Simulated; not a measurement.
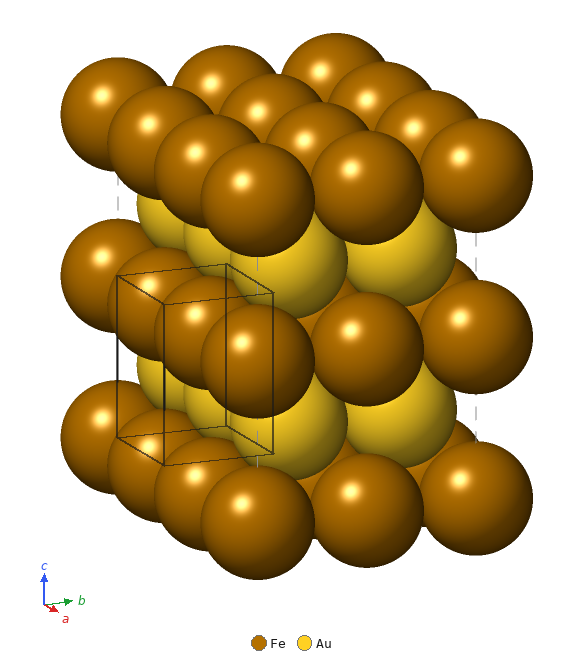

The crystal in a space-filling representation, seen slightly off an axis. The structure is repeated 3×2×2 times; solid lines mark one conventional unit cell. Cell: a = 2.734 Å, b = 2.734 Å, c = 3.855 Å, α = 90.00°, β = 90.00°, γ = 90.00°.

Its composition is FeAu. The atoms follow space group P4/mmm (No. 123); the Bravais lattice is primitive tetragonal. It belongs to the family called CuAu (L1₀) type. With Z = 1, the cell contains 1 Fe, 1 Au. About every Fe there are eight Au and four Fe in a cuboctahedral arrangement (about 2.7 Å to Au, 2.7 Å to Fe). The Au atoms are each bonded to eight Fe and four Au in a cuboctahedral arrangement (about 2.7 Å to Fe, 2.7 Å to Au).

Starting structure: a structure listed in the Materials Project, with elements exchanged, so it need not be a known form of the compound. The geometry comes from a coarse first relaxation with DFT PBEsol, scalar-relativistic, plane waves, PAW.

Cost: the PBEsol cell relaxation behind this (2 atoms in its input) took 16 s of wall time on one thread of Intel Xeon 6975P-C (Granite Rapids), with a peak memory of 0.4 GiB. The host was shared with other jobs. The program was a development build.
